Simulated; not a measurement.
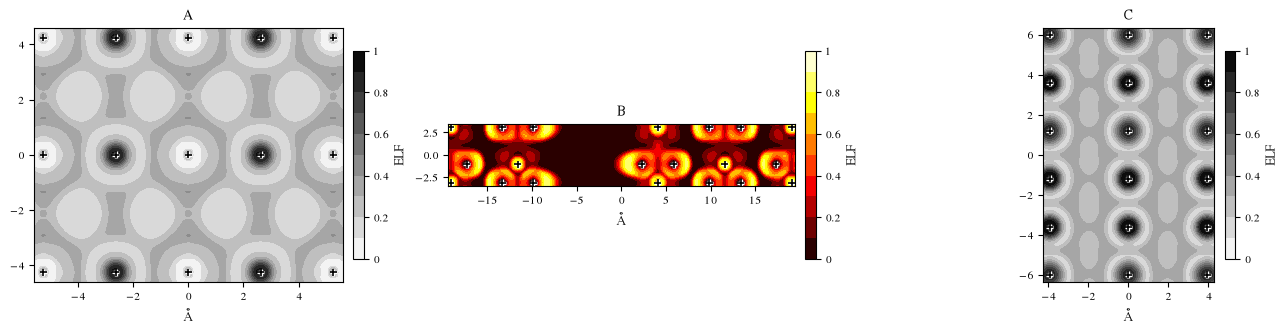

The ELF of 3 systems, each on a plane through atoms (crosses mark nuclei in the plane).

Method: DFT PBE, scalar-relativistic, plane waves, PAW.

System 1: GaCu3, the (100) plane of the conventional cell. Space group P6₃/mmc; a structure generated by program, which may or may not match a known phase; computed without spin polarisation.

```
Ga Cu
1.0
     5.24763    0.00000    0.00000
    -2.62382    4.54458    0.00000
     0.00000    0.00000    4.24810
Ga Cu
2 6
Direct
  0.33333 0.66667 0.75000
  0.66667 0.33333 0.25000
  0.16523 0.33045 0.25000
  0.66955 0.83477 0.25000
  0.16523 0.83477 0.25000
  0.83477 0.66955 0.75000
  0.33045 0.16523 0.75000
  0.83477 0.16523 0.75000
```

System 2: V3Te8Mo, the (110) plane of the conventional cell. Space group P3m1; a structure generated by program, which may or may not match a known phase; spin-polarised.

```
V Te Mo
1.0
     3.59159    0.00000    0.00000
    -1.79579    3.11041    0.00000
     0.00000    0.00000   38.15168
V Te Mo
3 8 1
Cartesian
  0.0000 2.0736 3.7450
  1.7958 1.0368 34.4151
  1.7958 1.0368 11.2231
  0.0000 2.0736 32.6605
  0.0000 2.0736 9.4685
  1.7958 1.0368 25.1248
  1.7958 1.0368 1.9904
  1.7958 1.0368 28.7145
  1.7958 1.0368 5.5003
  0.0000 2.0736 36.1705
  0.0000 2.0736 12.9788
  0.0000 2.0736 26.9191
```

System 3: Fe2Co3, the (100) plane of the conventional cell. Space group R-3m; a structure generated by program, which may or may not match a known phase; changed on purpose from its base cell (volume × 0.94, shape and atoms relaxed); computed pressure about 14 GPa in this cell; spin-polarised.

```
Fe Co
1.0
     3.93079    0.00000    0.00000
    -1.96539    3.40416    0.00000
     0.00000    0.00000   11.98082
Fe Co
6 9
Direct
  0.66667 0.33333 0.03341
  0.33333 0.66667 0.36675
  0.00000 0.00000 0.70008
  0.00000 0.00000 0.29992
  0.66667 0.33333 0.63325
  0.33333 0.66667 0.96659
  0.66667 0.33333 0.23229
  0.33333 0.66667 0.56562
  0.00000 0.00000 0.89895
  0.33333 0.66667 0.16667
  0.00000 0.00000 0.50000
  0.66667 0.33333 0.83333
  0.00000 0.00000 0.10105
  0.66667 0.33333 0.43438
  0.33333 0.66667 0.76771
```

> Match each panel to its system.

Panel A is system 1, GaCu3: the plane holds Ga and Cu. Ga–Cu (2.62 Å): the ELF is about 0.30 at the midpoint. Panel B is system 2, V3Te8Mo: the plane holds V, Te and Mo. V–Te (2.72 Å): the ELF peaks at about 0.70 in the valence shell of Te, 1.3 Å from its nucleus, and is about 0.65 at the midpoint. Panel C is system 3, Fe2Co3: the plane holds Fe and Co. Fe–Co (2.38 Å): the ELF is about 0.25 at the midpoint; no shared electron pair shows on this line.

Wall time of the runs: PBE fixed-volume relaxation (5 atoms), 1.8 min on 4 threads; PBE single point (8 atoms), 4.7 min on one thread; PBE cell relaxation (12 atoms), 10 min on 4 threads. They ran on Arm Neoverse V1. Launch command of the longest: `dft run input.yaml --threads 4 --pin off --max-ram 8192MiB --backend cpu --events-out ev --progress --plain --runs-dir out`. The times give a sense of scale, and aren't a controlled comparison. The hosts were shared, so the times are rough. The program was a development build.
